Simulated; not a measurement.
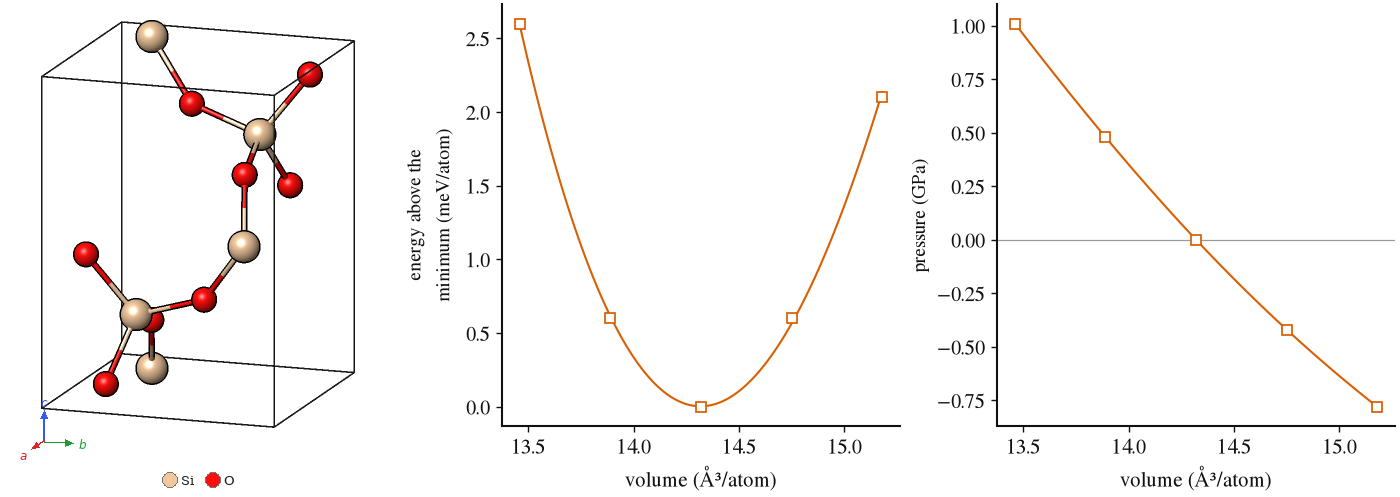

Method: third-order Birch-Murnaghan fit to density functional energies at scaled volumes of the given relaxed cell, shape and atoms relaxed at each volume (as far as symmetry leaves them free); energies count from the fitted minimum; plane waves with PAW datasets, Γ-centred k mesh. Level: r2SCAN, no spin polarisation.

wave cutoff 500 eV; k mesh 6×6×4; occupations Gaussian; smearing width 0.02 eV.

Structure:
```xyz
12
Lattice="4.9834 0.0000 0.0000 0.0000 4.9834 0.0000 0.0000 0.0000 6.9195" Properties=species:S:1:pos:R:3 pbc="T T T"
Si    3.9970    3.9970    3.4598
Si    3.4781    1.5053    1.7299
Si    0.9864    0.9864    0.0000
Si    1.5053    3.4781    5.1897
O     1.3041    1.9511    5.6665
O     0.5406    3.7958    3.9366
O     3.6793    3.0323    2.2067
O     4.4428    1.1876    0.4768
O     3.7958    0.5406    2.9830
O     3.0323    3.6793    4.7129
O     1.1876    4.4428    6.4427
O     1.9511    1.3041    1.2531
```

Figure. Energy above the minimum and pressure against volume for SiO₂, space group P4_32_12 (No. 96). The conventional cell is drawn beside the plot.

A third-order Birch–Murnaghan fit gives V0 = 14.32 Å³/atom, B0 = 14.5 GPa and B′ = 4.0. The energy above the minimum is 2.6 meV/atom at volume 13.461 Å³/atom and 2.1 meV/atom at 15.179 Å³/atom; the lowest computed point is at volume 14.320 Å³/atom (0.0 meV/atom), and no other minimum shows among the points. The pressure falls from 1.01 GPa at volume 13.461 Å³/atom to −0.78 GPa at 15.179 Å³/atom, and changes sign near 14.32 Å³/atom.

One of the inputs:
```
crystal:
  lattice:
    - [4.9833800527, 0.0, 0.0]
    - [0.0, 4.9833800527, 0.0]
    - [0.0, 0.0, 6.9195427378]
  atoms:
    - { symbol: Si, position: [0.8020607766, 0.8020607766, 0.5] }
    - { symbol: Si, position: [0.6979392234, 0.3020607766, 0.25] }
    - { symbol: Si, position: [0.1979392234, 0.1979392234, 0.0] }
    - { symbol: Si, position: [0.3020607766, 0.6979392234, 0.75] }
    - { symbol: O, position: [0.2616871676, 0.3915244061, 0.8189055404] }
    - { symbol: O, position: [0.1084755939, 0.7616871676, 0.5689055404] }
    - { symbol: O, position: [0.7383128324, 0.6084755939, 0.3189055404] }
    - { symbol: O, position: [0.8915244061, 0.2383128324, 0.0689055404] }
    - { symbol: O, position: [0.7616871676, 0.1084755939, 0.4310944596] }
    - { symbol: O, position: [0.6084755939, 0.7383128324, 0.6810944596] }
    - { symbol: O, position: [0.2383128324, 0.8915244061, 0.9310944596] }
    - { symbol: O, position: [0.3915244061, 0.2616871676, 0.1810944596] }
basis:
  ecutwfc: 500
kpoints:
  mp_grid: { grid: [6, 6, 4] }
hamiltonian:
  xc: r2scan
scf:
  occupations: { method: gaussian, width: 0.02 }
output:
  forces: true
  stress: true
  eigenvalues: true
relax:
  adjacent_minimum: "off"
  f_tol: 0.005
  max_steps: 80
  cell: { stress_tol: 0.05 }
```

Command:
```bash
dft run input.yaml --threads 2 --pin off --max-ram 5120MiB --backend cpu --events-out ev --progress --plain --runs-dir out
```

Wall time of the runs with 12 atoms in the input, where recorded: r2SCAN cell relaxation, 21 s on 2 threads of Intel Xeon 6975P-C (Granite Rapids); r2SCAN fixed-volume relaxation (4 runs), 75 to 88 s each on 2 threads of Intel Xeon at 2.6 GHz (Ice Lake). The times give a sense of scale, and aren't a controlled comparison. The hosts were shared with other jobs. The program was a development build.
